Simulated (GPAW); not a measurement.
# Ru (P6_3/mmc) in GPAW: convergence with k mesh

Aim: find how far k mesh must go before the results for Ru settle, at C09-vdW. This setting moves, with any that are tied to it; all else stays.

Everything below comes from runs of GPAW 26.7.0. Logs are shortened: lines on timing, memory, paths and dates and some standing lists are left out, and cuts for length are marked. The log counts tension as positive stress, the text compression.

## (1) Starting point

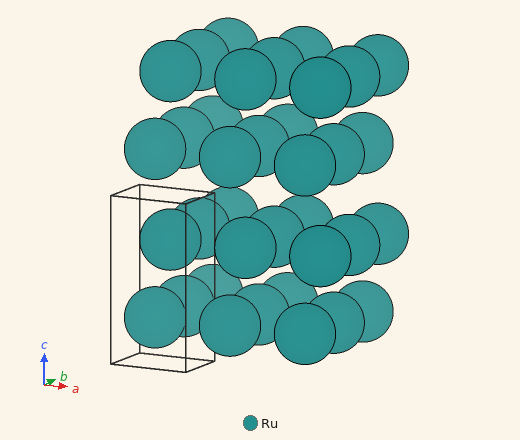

The structure, seen slightly off an axis (ruthenium teal).

## (2) With k mesh 3 × 3 × 2

Input file run.py:

```python
import json
import numpy as np
from ase.dft.bandgap import bandgap
from ase.io import read, write
from gpaw import GPAW, PW

atoms = read('Ru.cif')

calc = GPAW(mode=PW(450),
            xc={'name': 'C09-vdW', 'backend': 'libvdwxc'},
            kpts={'size': (3, 3, 2), 'gamma': True},
            occupations={'name': 'fermi-dirac', 'width': 0.05},
            setups={'Ru': '8'},
            nbands=-13,
            convergence={'density': 1e-05, 'energy': 1e-05},
            maxiter=150,
            txt='gpaw.txt')
atoms.calc = calc
energy = atoms.get_potential_energy()
forces = atoms.get_forces()
calc.write('gs.gpw')
write('result.traj', atoms)
print(f'Energy: {energy:.6f} eV')
print('Forces (eV/A):')
print(forces.round(4))
print('Fermi level:', round(calc.get_fermi_level(), 4), 'eV')
print(f'Gap: {bandgap(calc)[0]:.4f} eV, direct: {bandgap(calc, direct=True)[0]:.4f} eV')

size = (6, 6, 4)
dense = calc.fixed_density(kpts={'size': size, 'gamma': True}, update_fermi_level=True,
                           convergence={'bands': 'CBM+2.0', 'eigenstates': 1e-7}, txt='dense.txt')
ef = dense.get_fermi_level()
index = np.round(dense.get_bz_k_points() * size).astype(int) % size
recip = 2 * np.pi * atoms.cell.reciprocal()
sheets = []
for s, e_kn in enumerate(dense.eigenvalues()):
    for n in range(e_kn.shape[1] - 2):
        if e_kn[:, n].min() < ef < e_kn[:, n].max():
            e = np.empty(size)
            e[tuple(index.T)] = e_kn[dense.get_bz_to_ibz_map(), n] - ef
            de = np.array([(np.roll(e, -1, c) - np.roll(e, 1, c)) * size[c] / 2 for c in range(3)])
            v = np.linalg.norm(np.einsum('vc,cxyz->vxyz', np.linalg.inv(recip), de), axis=0)
            w = np.exp(-(e / 0.1)**2) / (0.1 * np.pi**0.5)
            sheets.append({'spin': s, 'band': n, 'filled': (e < 0).mean(), 'dos': w.mean(), 'bottom': e.min(), 'top': e.max(),
                           'velocity': (w * v).sum() / w.sum() * 1.519267e5, 'slice': e[:, :, 0].round(3).tolist()})
            print(f'spin {s} band {n}: filled share {sheets[-1]["filled"]:.3f}, from {e.min():.3f} to {e.max():.3f} eV,',
                  f'{w.mean():.3f} states/eV, mean velocity {sheets[-1]["velocity"]:.3e} m/s')
print('Fermi level on the dense mesh:', round(ef, 4), 'eV,', len(sheets), 'sheets')
json.dump({'ef': ef, 'sheets': sheets}, open('fermi.json', 'w'))
```

Input file Ru.cif:

```cif
data_Ru
_cell_length_a 2.70580000
_cell_length_b 2.70580000
_cell_length_c 4.28190000
_cell_angle_alpha 90.00000000
_cell_angle_beta 90.00000000
_cell_angle_gamma 120.00000000
_space_group_name_H-M_alt 'P1'
_space_group_name_Hall 'P 1'
_space_group_IT_number 1
loop_
_space_group_symop_operation_xyz
'x,y,z'
loop_
_atom_site_label
_atom_site_type_symbol
_atom_site_symmetry_multiplicity
_atom_site_Wyckoff_symbol
_atom_site_fract_x
_atom_site_fract_y
_atom_site_fract_z
_atom_site_occupancy
Ru1 Ru 1 a 0.6666666667 0.3333333333 0.7500000000 1
Ru2 Ru 1 a 0.3333333333 0.6666666667 0.2500000000 1
```

Potentials or basis: GPAW PAW data sets (gpaw-data 1.2.1), other valence, pw.

The run is started by

```bash
$ OMP_NUM_THREADS=1 python run.py
```

gpaw.txt:

```text
__  _  _
 | _ |_)|_||  |
 |__||  | ||/\| - 26.7.0

Input parameters:
  mode=PW(ecut=450.00000000000006),
  convergence={'density': 1e-05, 'energy': 1e-05},
  kpts=MonkhorstPack(size=(3, 3, 2), gamma=True),
  maxiter=150,
  nbands=-13,
  occupations=Occupations(name='fermi-dirac', width=0.05),
  setups={'Ru': '8'},
  xc=XC(name='C09-vdW', backend='libvdwxc')

Diagonalizing LCAO Hamiltonian
Converting LCAO to pw mode

          Ru

        Ru

Atoms  # Å, Bohr magnetons
|   | symbol |         x |        y |        z |    initial magnetic moments |
|---|--------|-----------|----------|----------|-----------------------------|
| 0 |     Ru |  1.352900 | 0.781097 | 3.211425 | ( 0.0000,  0.0000,  0.0000) |
| 1 |     Ru | -0.000000 | 1.562194 | 1.070475 | ( 0.0000,  0.0000,  0.0000) |

Unit cell  # Å
| periodic |         x |        y |        z |  lengths |     angles |
|----------|-----------|----------|----------|----------|------------|
|      yes |  2.705800 | 0.000000 | 0.000000 | 2.705800 |  90.000000 |
|      yes | -1.352900 | 2.343292 | 0.000000 | 2.705800 |  90.000000 |
|      yes |  0.000000 | 0.000000 | 4.281900 | 4.281900 | 120.000000 |

Number of symmetries: 12
Symmetry operations  # r_c * U_cc + t_c -> r_c
|    | kind |            matrix            |
|----|------|------------------------------|
|  0 |  σ   |  1, 1, 0,  0,-1, 0,  0, 0, 1 |
|  1 |  S6  |  1, 1, 0, -1, 0, 0,  0, 0,-1 |
|  2 |  E   |  1, 0, 0,  0, 1, 0,  0, 0, 1 |
|  3 |  C2  |  1, 0, 0, -1,-1, 0,  0, 0,-1 |
|  4 |  C2  |  0, 1, 0,  1, 0, 0,  0, 0,-1 |
|  5 |  C3  |  0, 1, 0, -1,-1, 0,  0, 0, 1 |
|  6 |  S6  |  0,-1, 0,  1, 1, 0,  0, 0,-1 |
|  7 |  σ   |  0,-1, 0, -1, 0, 0,  0, 0, 1 |
|  8 |  σ   | -1, 0, 0,  1, 1, 0,  0, 0, 1 |
|  9 |  i   | -1, 0, 0,  0,-1, 0,  0, 0,-1 |
| 10 |  C3  | -1,-1, 0,  1, 0, 0,  0, 0, 1 |
| 11 |  C2  | -1,-1, 0,  0, 1, 0,  0, 0,-1 |

BZ-sampling:
  Number of BZ points: 18
  Number of IBZ points: 6

  Monkhorst-Pack size: [3, 3, 2]
  Monkhorst-Pack shift: [0.0, 0.0, 0.25]

K-points  # in reciprocal-cell coordinates
|   |                                coordinates |     weight |
|---|--------------------------------------------|------------|
| 0 | (  0.00000000,   0.00000000,   0.00000000) | 0.05555556 |
| 1 | (  0.00000000,   0.00000000,   0.50000000) | 0.05555556 |
| 2 | (  0.33333333,   0.00000000,   0.00000000) | 0.33333333 |
| 3 | (  0.33333333,   0.00000000,   0.50000000) | 0.33333333 |
| 4 | (  0.33333333,   0.33333333,   0.00000000) | 0.11111111 |
| 5 | (  0.33333333,   0.33333333,   0.50000000) | 0.11111111 |

Plane wave coefficients: 600
Cutoff: 450.00000000000006 eV

Spin-components: 1 (collinear spins)
Bands:           21
Projectors:      12
Spin-degeneracy: 2
Datatype:        complex128

Parallelization:
  kpt:    1
  domain: 1
  band:   1

Density:
  Valence electrons: 16.0
  Components: 1
  Grid points: [14 14 21]
  Charge: 0.0  # |e|

Potential:
  Grid points: [14 14 21]

species:
  Ru:
    name:    Ruthenium
    Z:       44.0
    valence: 8
    core:    36
    charge:  0.0  # [|e|]
    compensation charges:
      type: gauss
      rc: 0.44  # [Å]
      lmax: 2
    cutoffs:
      filter: 2.43  # [Å]
      core: 3.17  # [Å]
    projectors
    | kind |    occ | energy [eV] | rcut [Å] |
    |------|--------|-------------|----------|
    |   5s |  1.000 |      -4.237 |    1.376 |
    |   5p |  0.000 |      -0.913 |    1.376 |
    |   4d |  7.000 |      -5.203 |    1.376 |
    |    s |        |      22.975 |    1.376 |
    |    p |        |      26.298 |    1.376 |
    |    d |        |      22.008 |    1.376 |

    Using partial waves for Ru as LCAO basis

Reference energy: -246490.249941  # eV

eigensolver:
  PPCG
  Converge bands: occupied
  niter=2

density mixing:
  MSR1-Mixer
  Pratt-step length: 0.05
  Maximum mixing coefficient: 0.75
  Old densities: 10
  SVD Regularization: 0.005
  Good broyden scale: 1.0
  Trust region scale: 1.0
  Backstep threshold: 4.0
  History deletion threshold: 6.0
  Fourier metric: weight=20.0, sigma=0.015

occupation numbers:
  Fermi-Dirac:
    width: 0.0500  # eV

poisson solver:
  ecut: 3600.0000000000005  # eV

xc functional:
  name: vdW-C09 with libvdwxc
  Mode: serial
  Semilocal: GGA_X_C09X+LDA_C_PW with 2 nearest neighbor stencil
  Corresponding non-local functional: vdW-DF
  Local blocksize: 28 x 28 x 42
  PAW datasets: PBE

convergence criteria:
[... 6 lines left out ...]
|iter     | |      energy | eigst |  dens |
|---------|-|-------------|-------|-------|
|iter:   1| |   69.309913 | +0.26 |       |
|iter:   2| |   69.601504 | -2.06 | -0.78 |
|iter:   3| |   70.812778 | -1.50 | -0.82 |
|iter:   4| |   70.821734 | -3.20 | -2.08 |
|iter:   5| |   70.824211 | -3.03 | -2.30 |
|iter:   6| |   70.824141 | -5.56 | -3.13 |
|iter:   7| |   70.824142c| -6.21 | -3.55 |
|iter:   8| |   70.824142c| -7.89c| -4.35 |
|iter:   9| |   70.824142c| -8.21c| -4.85 |
|iter:  10| |   70.824142c| -8.56c| -5.29c|

Converged in 10 steps
Energy contributions relative to reference atoms: (reference = -246490.249941)

Energy contributions:
  Kinetic:          -9.902857
  Coulomb:           3.655170
  Zero:              0.471893
  External:          0.000000
  Xc:               76.609546
  Entropy:          -0.019220
  Spinorbit:         0.000000
  ----------------------------
  Free energy:      70.814532
  Extrapolated:     70.824142

dipole moment: (-0.000006, -0.000010, -0.000017)  # |e|*Ang

Fermi level: 11.968
Eigenvalues  # (at kpt = [0.000, 0.000, 0.000])
| band index |      eig [eV] | occ [0-2] |
|------------|---------------|-----------|
|          0 |         3.600 |     2.000 |
|          1 |         5.372 |     2.000 |
|          2 |         8.942 |     2.000 |
|          3 |         8.942 |     2.000 |
|          4 |         9.074 |     2.000 |
|          5 |         9.618 |     2.000 |
[... 9 lines left out ...]
|         15 |        31.925 |     0.000 |
|         16 |        35.706 |     0.000 |
|        ... |               |           |
|         20 |        37.548 |     0.000 |

No gap
No difference between direct/indirect transitions

Forces  # eV/Ang
|       x |        y |        z |
|---------|----------|----------|
| 0.00000 | -0.00000 |  0.00000 |  # Ru   0
| 0.00000 |  0.00000 | -0.00000 |  # Ru   1

# Writing to gs.gpw (mode='')
```

It took 7.7 s on 1 thread of Arm Neoverse V1, shared host; peak memory 0.15 GiB.

Results:

* Free energy: 70.8145 eV
* Band gap on the k mesh: none (metal or under the smearing width)

## (3) With k mesh 4 × 4 × 3

run.py, as its differences from that of step 2:

```diff
@@ -10,3 +10,3 @@
             xc={'name': 'C09-vdW', 'backend': 'libvdwxc'},
-            kpts={'size': (3, 3, 2), 'gamma': True},
+            kpts={'size': (4, 4, 3), 'gamma': True},
             occupations={'name': 'fermi-dirac', 'width': 0.05},
@@ -28,3 +28,3 @@
 
-size = (6, 6, 4)
+size = (6, 6, 6)
 dense = calc.fixed_density(kpts={'size': size, 'gamma': True}, update_fermi_level=True,
```

Ru.cif is that of step 2.

Potentials or basis: GPAW PAW data sets (gpaw-data 1.2.1), other valence, pw.

The run is started by

```bash
$ OMP_NUM_THREADS=1 python run.py
```

Wall time 9.9 s (1 thread of Arm Neoverse V1, shared host); peak memory 0.15 GiB.

What came out:

- Free energy: 69.8424 eV
- Band gap on the k mesh: none (metal or under the smearing width)

## (4) With k mesh 5 × 5 × 3

run.py, as its differences from that of step 3:

```diff
@@ -10,3 +10,3 @@
             xc={'name': 'C09-vdW', 'backend': 'libvdwxc'},
-            kpts={'size': (4, 4, 3), 'gamma': True},
+            kpts={'size': (5, 5, 3), 'gamma': True},
             occupations={'name': 'fermi-dirac', 'width': 0.05},
@@ -28,3 +28,3 @@
 
-size = (6, 6, 6)
+size = (8, 8, 6)
 dense = calc.fixed_density(kpts={'size': size, 'gamma': True}, update_fermi_level=True,
```

Ru.cif is that of step 3.

The run is started by

```bash
$ OMP_NUM_THREADS=1 python run.py
```

Run time: 14 s. Hardware: 1 thread of Arm Neoverse V1, shared host; peak memory 0.16 GiB.

The run converged. Its results:

```
Free energy            : 69.8876 eV
Band gap on the k mesh : none (metal or under the smearing width)
```

## (5) With k mesh 7 × 7 × 4

run.py, as its differences from that of step 4:

```diff
@@ -10,3 +10,3 @@
             xc={'name': 'C09-vdW', 'backend': 'libvdwxc'},
-            kpts={'size': (5, 5, 3), 'gamma': True},
+            kpts={'size': (7, 7, 4), 'gamma': True},
             occupations={'name': 'fermi-dirac', 'width': 0.05},
@@ -28,3 +28,3 @@
 
-size = (8, 8, 6)
+size = (12, 12, 6)
 dense = calc.fixed_density(kpts={'size': size, 'gamma': True}, update_fermi_level=True,
```

Ru.cif is that of step 4.

The run is started by

```bash
$ OMP_NUM_THREADS=1 python run.py
```

Wall time 24 s (1 thread of Arm Neoverse V1, shared host); peak memory 0.18 GiB.

It converged, with:

| Property | Result |
| --- | --- |
| Free energy | 69.9690 eV |
| Band gap on the k mesh | none (metal or under the smearing width) |

## (6) With k mesh 9 × 9 × 5

run.py, as its differences from that of step 5:

```diff
@@ -10,3 +10,3 @@
             xc={'name': 'C09-vdW', 'backend': 'libvdwxc'},
-            kpts={'size': (7, 7, 4), 'gamma': True},
+            kpts={'size': (9, 9, 5), 'gamma': True},
             occupations={'name': 'fermi-dirac', 'width': 0.05},
@@ -28,3 +28,3 @@
 
-size = (12, 12, 6)
+size = (14, 14, 8)
 dense = calc.fixed_density(kpts={'size': size, 'gamma': True}, update_fermi_level=True,
```

Ru.cif is that of step 5.

Potentials or basis: GPAW PAW data sets (gpaw-data 1.2.1), other valence, pw.

The run is started by

```bash
$ OMP_NUM_THREADS=1 python run.py
```

Run time: 40 s. Hardware: 1 thread of Arm Neoverse V1, shared host; peak memory 0.21 GiB.

It converged, with:

| Property | Result |
| --- | --- |
| Free energy | 69.8872 eV |
| Band gap on the k mesh | none (metal or under the smearing width) |

## (7) With k mesh 10 × 10 × 6

run.py, as its differences from that of step 6:

```diff
@@ -10,3 +10,3 @@
             xc={'name': 'C09-vdW', 'backend': 'libvdwxc'},
-            kpts={'size': (9, 9, 5), 'gamma': True},
+            kpts={'size': (10, 10, 6), 'gamma': True},
             occupations={'name': 'fermi-dirac', 'width': 0.05},
@@ -28,3 +28,3 @@
 
-size = (14, 14, 8)
+size = (16, 16, 10)
 dense = calc.fixed_density(kpts={'size': size, 'gamma': True}, update_fermi_level=True,
```

Ru.cif is that of step 6.

The run is started by

```bash
$ OMP_NUM_THREADS=1 python run.py
```

Wall time 59 s (1 thread of Arm Neoverse V1, shared host); peak memory 0.25 GiB.

Results (log left out):

* Free energy: 69.9319 eV
* Band gap on the k mesh: none (metal or under the smearing width)

## (8) With k mesh 12 × 12 × 7

run.py, as its differences from that of step 7:

```diff
@@ -10,3 +10,3 @@
             xc={'name': 'C09-vdW', 'backend': 'libvdwxc'},
-            kpts={'size': (10, 10, 6), 'gamma': True},
+            kpts={'size': (12, 12, 7), 'gamma': True},
             occupations={'name': 'fermi-dirac', 'width': 0.05},
@@ -28,3 +28,3 @@
 
-size = (16, 16, 10)
+size = (18, 18, 12)
 dense = calc.fixed_density(kpts={'size': size, 'gamma': True}, update_fermi_level=True,
```

Ru.cif is that of step 7.

The run is started by

```bash
$ OMP_NUM_THREADS=1 python run.py
```

Wall time 87 s (1 thread of Arm Neoverse V1, shared host); peak memory 0.3 GiB.

It converged, with:

```yaml
Free_energy: 69.9041 eV
Band_gap_on_the_k_mesh: none (metal or under the smearing width)
```

## (9) The series at a glance

| k mesh | energy less the tightest run, at zero smearing (meV/atom) | SCF cycles | CPU time (s) | peak memory (GiB) |
| --- | --- | --- | --- | --- |
| 3 × 3 × 2 | 456.67 | 10 | 7.7 | 0.15 |
| 4 × 4 × 3 | -28.68 | 10 | 9.9 | 0.15 |
| 5 × 5 × 3 | -7.57 | 10 | 14 | 0.16 |
| 7 × 7 × 4 | 35.93 | 10 | 24 | 0.18 |
| 9 × 9 × 5 | -8.52 | 10 | 40 | 0.21 |
| 10 × 10 × 6 | 14.62 | 10 | 59 | 0.25 |
| 12 × 12 × 7 | 0.00 | 10 | 87 | 0.3 |

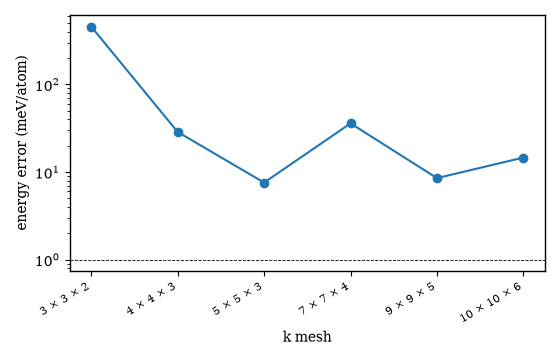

Size of the energy error against the tightest run, which is left out; errors under 0.01 meV/atom are drawn at 0.01, and the dashed line marks 1 meV/atom.

Not settled before the last step: the energy (to 1 meV/atom). Meshes of other sizes hit other points, so gaps and Fermi surfaces needn't settle smoothly. The tightest run that finished is the yardstick and may itself not be fully converged.

Caveats: the PAW data sets were made with another functional, which shifts forces and pressure a little.
